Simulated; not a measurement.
## Band-structure calculation, with input and output: Ti2AlC

System: Ti2AlC (P6₃/mmc, 8 atoms in the cell).
Method: DFT PBE, scalar-relativistic, plane waves, PAW, no spin polarisation.

The structure derives from a Materials Project entry. Figures and captions count atoms from 1; the log counts them from 0 in places.

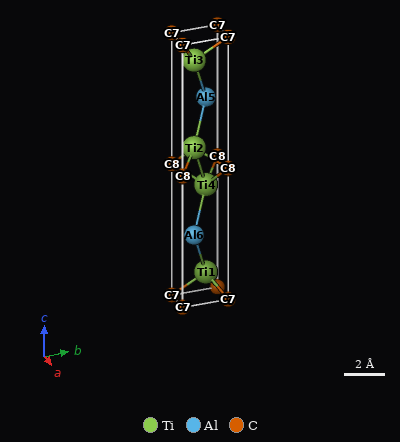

Figure 1. The structure as given in the input (ball-and-stick view of the cell of the calculation, seen slightly off an axis; atoms are numbered from 1 in the order of the input).

Key numbers

```json
{"quantity": "outcome", "value": "converged"}
{"quantity": "space group (tolerance 0.01 Å)", "value": "P6₃/mmc (194)"}
{"quantity": "electrons treated", "value": "62"}
{"quantity": "free energy", "value": "−11581.2897 eV"}
{"quantity": "Fermi energy", "value": "11.422 eV"}
{"quantity": "gap on the k-point mesh", "value": "none (metallic)"}
{"quantity": "pressure", "value": "0.02 GPa"}
{"quantity": "largest force (length of the vector)", "value": "0.002 eV/Å"}
{"quantity": "hardware", "value": "4 threads of Intel Xeon (Sapphire Rapids), 16 GiB of memory available, shared host"}
{"quantity": "wall time", "value": "27 s (CPU time 1.8 min)"}
{"quantity": "peak memory", "value": "1.1 GiB"}
```

Input file
```yaml
crystal:
  lattice:
    - [3.0660820361, 0.0, 0.0]
    - [-1.533041018, 2.6553049334, 0.0]
    - [0.0, 0.0, 13.7395905594]
  atoms:
    - { symbol: Ti, position: [0.3333333333, 0.6666666667, 0.0833421476] }
    - { symbol: Ti, position: [0.6666666667, 0.3333333333, 0.5833421476] }
    - { symbol: Ti, position: [0.6666666667, 0.3333333333, 0.9166578524] }
    - { symbol: Ti, position: [0.3333333333, 0.6666666667, 0.4166578524] }
    - { symbol: Al, position: [0.3333333333, 0.6666666667, 0.75] }
    - { symbol: Al, position: [0.6666666667, 0.3333333333, 0.25] }
    - { symbol: C, position: [0.0, 0.0, 0.0] }
    - { symbol: C, position: [0.0, 0.0, 0.5] }
basis:
  ecutwfc: 420
kpoints:
  mp_grid: { grid: [15, 15, 4] }
  band_path:
    path:
      - [[0.0, 0.0, 0.0], [0.5, 0.0, 0.0], [0.33333333, 0.33333333, 0.0], [0.0, 0.0, 0.0], [0.0, 0.0, 0.5], [0.5, 0.0, 0.5], [0.33333333, 0.33333333, 0.5], [0.0, 0.0, 0.5]]
      - [[0.5, 0.0, 0.5], [0.5, 0.0, 0.0]]
      - [[0.33333333, 0.33333333, 0.5], [0.33333333, 0.33333333, 0.0]]
    npoints: 14
hamiltonian:
  xc: pbe
scf:
  occupations: { method: gaussian, width: 0.1 }
  n_extra_bands: 20
output:
  forces: true
  stress: true
  eigenvalues: true
  populations: true
  dos: { projected: true, de: 0.02, nscf_kmesh: { grid: [23, 23, 6] } }
  bader: true
  write_density: true
  write_potential: true
  elf: true
  volumetric_format: npy
```

Launch command:
```bash
dft run input.yaml --threads 4 --pin off --max-ram 10240MiB --backend cpu --events-out ev --progress --plain --runs-dir out
```

What the program printed
```
scf.n_extra_bands = 20 over 31 filled bands (N_el = 62.0): the run solves 51 bands
Engine: dft, x86_64-unknown-linux-gnu
Pseudopotentials: kind: paw
Pseudopotential: Ti, paw, valence charge 12, recommended cutoff 420 eV (normal), Ti.paw
Pseudopotential: Al, paw, valence charge 3, recommended cutoff 420 eV (normal), Al.paw
Pseudopotential: C, paw, valence charge 4, recommended cutoff 420 eV (normal), C.paw
Functional definition: PBE
  parameter kappa = 0.804
  parameter beta = 0.06672455060314922
  exchange = pbe_x(kappa = kappa, mu = beta*pi^2/3)
  correlation = pbe_c(beta = beta)
Crystal: 8 atoms, lattice volume = 111.859 Å³
Basis set: ecut = 420 eV, 2181 PW (Γ), exchange–correlation on 48×48×192 points (8 copies of the dense FFT grid, shifted against one another)
Bands: 51, of which v1, the nominal top of the filled ones, is band 31 counted from 1 (30 counted from 0)
Symmetry: 24 space group operations
Space group: P63/mmc (ITA 194), of the structure as read, at distance tolerance 4.8e-5 Å
k-points: 81 of 900
Non-local potential: Ti, projectors of the file, l = 0: 3, l = 1: 2, l = 2: 3, l = 3: 1
Non-local potential: Al, projectors of the file, l = 0: 2, l = 1: 2, l = 2: 1
Non-local potential: C, projectors of the file, l = 0: 2, l = 1: 2, l = 2: 1
PAW form: soft (Blöchl's): semilocal exchange-correlation on the pseudo side does not see the compensation charge
PAW one-centre angular grid: Ti, 590 points (default); XC on 64 Gauss nodes
PAW one-centre angular grid: Al, 110 points (default); XC on 64 Gauss nodes
PAW one-centre angular grid: C, 110 points (default); XC on 64 Gauss nodes
Initial density: superposition of atomic densities (neutral atoms: chi_scale 0, normalization atom), corrected by the library's trained network
Initial wavefunctions: pseudopotential atomic-orbital guess
Functional: x = pbe(κ = 0.804, μ = 0.2195149727645171), c = pbe(β = 0.06672455060314922)
SCF iter   1: F=—  HF=-11581.294641 eV  |F-HF|=—  |Δ(HF+E_count)|=         —  Δρ=4.02e-3  dr2=2.36e-2  ethr=1.77e-3  ⟨swp⟩=5.2  Hψ=16331  notcnv=0  defer=254
preconditioner: auto → Kerker (q_TF=auto, 2.473 Å⁻¹)  [metal: Δε(μ)=0.010 eV  Ē_g=7.149 eV  σ=0.100 eV  W_gap=0.06  n_scr=28 (ndim 8)  ℏωp=19.2 eV  f_vac=0.000  D(μ)=2.57/eV (n_scr^D=8)]
SCF iter   2: F=—  HF=-11581.291172 eV  |F-HF|=—  |Δ(HF+E_count)|=   3.47e-3  Δρ=2.19e-3  dr2=8.61e-3  ethr=3.81e-5  ⟨swp⟩=1.0  Hψ=4779  notcnv=0  defer=314
SCF iter   3: F=—  HF=-11581.289753 eV  |F-HF|=—  |Δ(HF+E_count)|=   1.42e-3  Δρ=2.80e-4  dr2=3.02e-4  ethr=1.39e-5  ⟨swp⟩=2.0  Hψ=3944  notcnv=0  defer=314
SCF iter   4: F=—  HF=-11581.289706 eV  |F-HF|=—  |Δ(HF+E_count)|=   4.68e-5  Δρ=5.80e-5  dr2=1.12e-5  ethr=4.88e-7  ⟨swp⟩=2.0  Hψ=3905  notcnv=0  defer=314
SCF iter   5: F=—  HF=-11581.289655 eV  |F-HF|=—  |Δ(HF+E_count)|=   5.09e-5  Δρ=1.75e-5  dr2=3.57e-7  ethr=1.81e-8  ⟨swp⟩=2.0  Hψ=4004  notcnv=0  defer=314
SCF iter   6: F=-11581.289655 eV  HF=-11581.289655 eV  |F-HF|=3.57e-8  |Δ(HF+E_count)|=   6.56e-8  Δρ=5.06e-6  dr2=4.54e-8  ethr=1.61e-10  ⟨swp⟩=12.5  Hψ=25589  notcnv=0
SCF 1 converged in 6 iterations: F = -11581.289655 eV  dr2 = 4.54e-8
  greatest PAW one-centre occupation: 0.999 electrons in one spin orbital (limit 2), on the Ti atom at site 3 (counted from 0), in its partial waves of l = 0
```

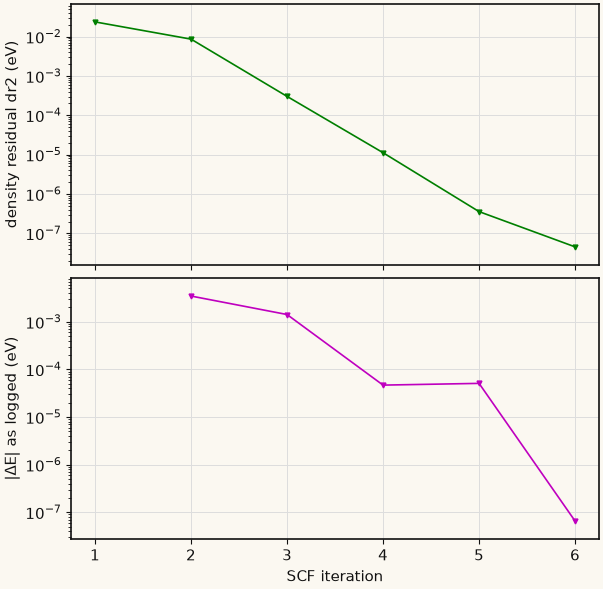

Figure 2. Convergence of the self-consistent field: density residual dr2 and size of the energy change against the SCF iteration. The residual falls at every step.

```
NSCF: frozen V_eff on 129 k-points
NSCF: frozen V_eff on 224 k-points
SCF converged after 6 iterations
Free energy (F): -11581.289655 eV
Harris-Foulkes:  -11581.289655 eV  (|F-HF|=3.57e-8)
Internal energy: -11581.276906 eV  (E = F + TS)
E sigma→0 (E₀):  -11581.283281 eV
Entropy (-TS):   -0.012749 eV (-1.594 meV/atom)
Fermi energy:    11.422337 eV
--- Per-component energies (eV) ---
  E_band       = -640.487430
  E_kinetic    = 1315.681971
  E_local      = -5579.816620  (includes V_loc(G=0)·N_el)
  E_nonlocal   = 100.463887
  E_hartree    = 2446.666523
  E_xc         = -569.521700
  E_vxc        = -670.387243  (∫ρ·V_xc dr)
  E_paw        = -5320.698081  (= ΣΔE_a)
  E_vpaw       = -699.774977  (= ΣTr[D̂ρ^β])
  E_aug_tail   = 0.000533  (compensation charges beyond the density's cutoff)
  E_ewald      = -3974.053419
  E_smearing   = -0.012749  (= −TS)
  E_closure    = -0.000000  (closes the sum)
  Σ components = -11581.289655   (vs F -11581.289655, Δ=0.00e0)
--- Forces (eV/Å), atoms counted from 1 ---
  atom   1  Ti    -0.00000000     0.00000000     0.00208495
  atom   2  Ti     0.00000000    -0.00000000     0.00208495
  atom   3  Ti     0.00000000     0.00000000    -0.00208495
  atom   4  Ti     0.00000000     0.00000000    -0.00208495
  atom   5  Al     0.00000000     0.00000000     0.00000000
  atom   6  Al     0.00000000    -0.00000000     0.00000000
  atom   7  C      0.00000000    -0.00000000     0.00000000
  atom   8  C      0.00000000     0.00000000     0.00000000
  max |Σ_I F_I| component: 1.50e-16 eV/Å
--- Stress (GPa, compression-positive) ---
        0.017708      -0.000000       0.000000
       -0.000000       0.017708       0.000000
        0.000000       0.000000       0.033803
  P = ⅓ Tr σ = 0.0231 GPa (0.231 kbar)
--- Band table (eV; the first three rows and the last of 81) ---
  k-point 0: bands = ["-45.1322", "-45.1321", "-45.0608", "-45.0608", "-21.6613", "-21.6592", "-21.2783", "-21.2760", "-21.1917", "-21.1917", "-21.1917", "-21.1917", "-21.1418", "-21.1418", "-21.1417", "-21.1417", "0.2148", "0.2890", "3.5552", "4.0197", "6.0902", "7.0195", "9.1093", "9.1093", "9.1127", "9.1127", "9.1426", "10.0682", "11.8256", "12.1313", "12.3162", "12.3162", "12.3351", "12.3351", "13.2112", "13.2112", "13.2561", "13.2561", "14.0445", "14.0445", "14.1010", "14.1010", "15.4884", "15.7461", "16.3076", "17.4039", "17.6856", "17.6856", "17.8073", "17.8073", "19.9965"]
  k-point 1: bands = ["-45.1322", "-45.1322", "-45.0608", "-45.0608", "-21.6610", "-21.6596", "-21.2780", "-21.2763", "-21.1917", "-21.1917", "-21.1917", "-21.1917", "-21.1418", "-21.1418", "-21.1417", "-21.1417", "0.2252", "0.2777", "3.6130", "3.9376", "6.2229", "6.8680", "9.1098", "9.1098", "9.1122", "9.1122", "9.2939", "9.9364", "11.8844", "12.0968", "12.3189", "12.3189", "12.3323", "12.3323", "13.2175", "13.2175", "13.2492", "13.2492", "14.0530", "14.0530", "14.0930", "14.0930", "15.5113", "15.6789", "16.4688", "17.2145", "17.7028", "17.7028", "17.7889", "17.7889", "20.2549"]
  k-point 2: bands = ["-45.1322", "-45.1322", "-45.0608", "-45.0608", "-21.6603", "-21.6603", "-21.2771", "-21.2771", "-21.1917", "-21.1917", "-21.1917", "-21.1917", "-21.1418", "-21.1418", "-21.1418", "-21.1418", "0.2510", "0.2510", "3.7639", "3.7639", "6.5373", "6.5373", "9.1111", "9.1111", "9.1111", "9.1111", "9.6238", "9.6238", "12.0021", "12.0021", "12.3256", "12.3256", "12.3256", "12.3256", "13.2331", "13.2331", "13.2331", "13.2331", "14.0733", "14.0733", "14.0733", "14.0733", "15.5788", "15.5788", "16.8261", "16.8261", "17.7456", "17.7456", "17.7456", "17.7456", "20.8289"]
  k-point 80: bands = ["-45.0442", "-45.0442", "-45.0441", "-45.0441", "-21.5192", "-21.5192", "-21.5187", "-21.5187", "-21.5058", "-21.5058", "-21.3461", "-21.3461", "-21.2787", "-21.2787", "-21.2782", "-21.2782", "1.8104", "1.8104", "7.6044", "7.6044", "7.6533", "7.6533", "8.7028", "8.7028", "9.1839", "9.1839", "9.8990", "9.8990", "10.2136", "10.2136", "10.7210", "10.7210", "11.7854", "11.7854", "13.1592", "13.1592", "13.8266", "13.8266", "14.1651", "14.1651", "14.3083", "14.3083", "14.9549", "14.9549", "16.1457", "16.1457", "16.1782", "16.1782", "17.0565", "17.0565", "17.6148"]
--- Löwdin populations: 8 sites ---
  site symbol       q [e]
     0     Ti     11.2772
     1     Ti     11.2772
     2     Ti     11.2772
     3     Ti     11.2772
     4     Al      3.4668
     5     Al      3.4668
     6      C      4.8053
     7      C      4.8053
  spilling = 0.005599 (of n_electrons = 62.000000)
--- Bader charges: 8 sites ---
  site symbol  charge [e]  shift [e]
     0     Ti      1.3459     0.0001
     1     Ti      1.3459     0.0001
     2     Ti      1.3460     0.0001
     3     Ti      1.3460     0.0001
     4     Al     -0.7245     0.0001
     5     Al     -0.7245     0.0001
     6      C     -1.9674     0.0003
     7      C     -1.9674     0.0003
  estimated error of the sums over rays = 6.7e-4 e
```

File bader_charges.tsv
```
# site	symbol	x_ang	y_ang	z_ang	partial_charge_e	electrons	volume_ang3	relative_density_drop	shared_charge_e	partial_wave_shift_e
# quadrature_error_electrons = 6.7e-4
0	Ti	0.0000	1.7702	1.1451	1.34591	20.65409	10.48	-	1.34591	0.00012
1	Ti	1.5330	0.8851	8.0149	1.34593	20.65407	10.48	-	1.34593	0.00012
2	Ti	1.5330	0.8851	12.5945	1.34604	20.65396	10.48	-	1.34604	0.00012
3	Ti	0.0000	1.7702	5.7247	1.34596	20.65404	10.48	-	1.34596	0.00012
4	Al	0.0000	1.7702	10.3047	-0.72451	13.72451	22.17	-	-0.72451	0.00011
5	Al	1.5330	0.8851	3.4349	-0.72451	13.72451	22.17	-	-0.72451	0.00011
6	C	0.0000	0.0000	0.0000	-1.96744	7.96744	12.81	-	-1.96744	0.00034
7	C	0.0000	0.0000	6.8698	-1.96739	7.96739	12.81	-	-1.96739	0.00034
```

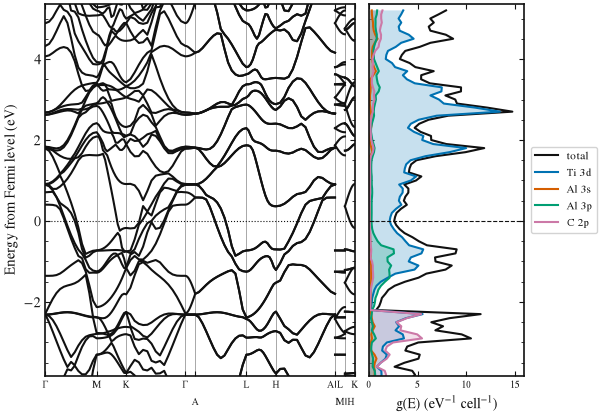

Figure 3. Band structure along Γ–M–K–Γ–A–L–H–A|L–M|H–K and density of states (projected on Löwdin-orthogonalised atomic shells), with energies from the Fermi level. Bands cross the Fermi level: a metal at this level of theory.

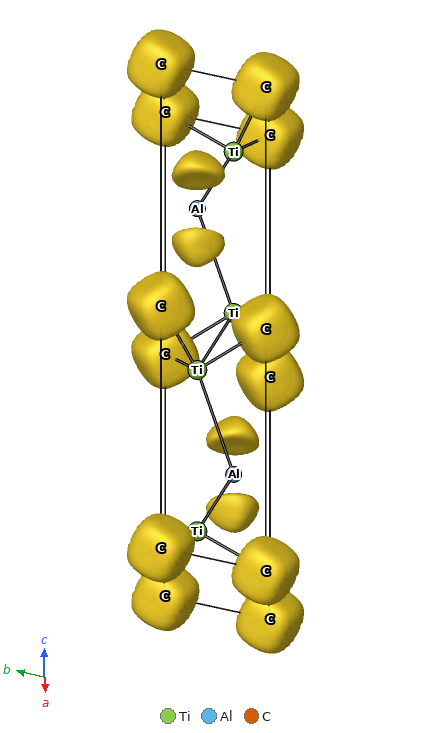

Figure 4. Isosurface of the ELF at 0.75 (yellow), seen at an oblique angle. Only the valence region is drawn (cores and ρ < 0.01 e/Å³ removed). Sticks mark near contacts. The outline is the cell set on symmetry axes. Along the contacts the grid gives the following. Ti–C (2.11 Å): the ELF is about 0.25 at the midpoint; no shared pair; the contact is polar. Ti–Al (2.89 Å): the ELF is about 0.45 at the midpoint; no localised pair between them. Core electrons are frozen (PAW), so the fields are smoothed inside the atomic spheres.

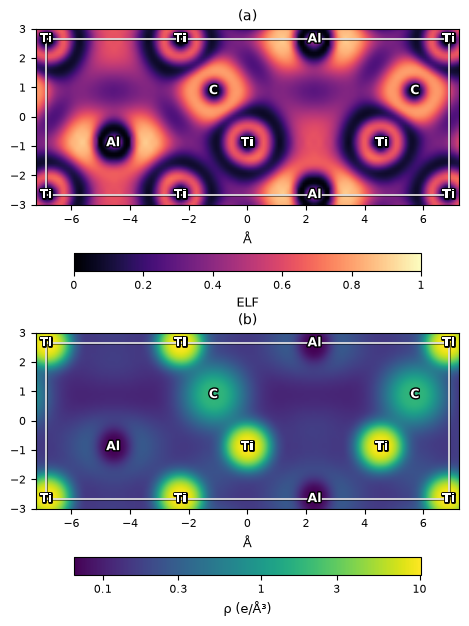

Figure 5. (a) electron localisation function; (b) valence electron density on the (110) plane of the conventional cell. Atoms in the plane: Ti, Al and C. Ti–C (2.11 Å): ρ is about 0.56 e/Å³ halfway; the ELF is about 0.25 at the midpoint; no shared pair; the contact is polar. Ti–Al (2.89 Å): the density is about 0.19 e/Å³ at the midpoint; the ELF is about 0.45 at the midpoint; no shared electron pair. Ti–Ti (2.89 Å): the density is about 0.23 e/Å³ at the midpoint; the ELF is about 0.20 at the midpoint (no shared electron pair). Away from the nuclei the density in this plane falls to 0.11 e/Å³ at its lowest. The strong features right at Ti lie inside the PAW spheres (semicore, d or f shells) and say nothing about bonding.
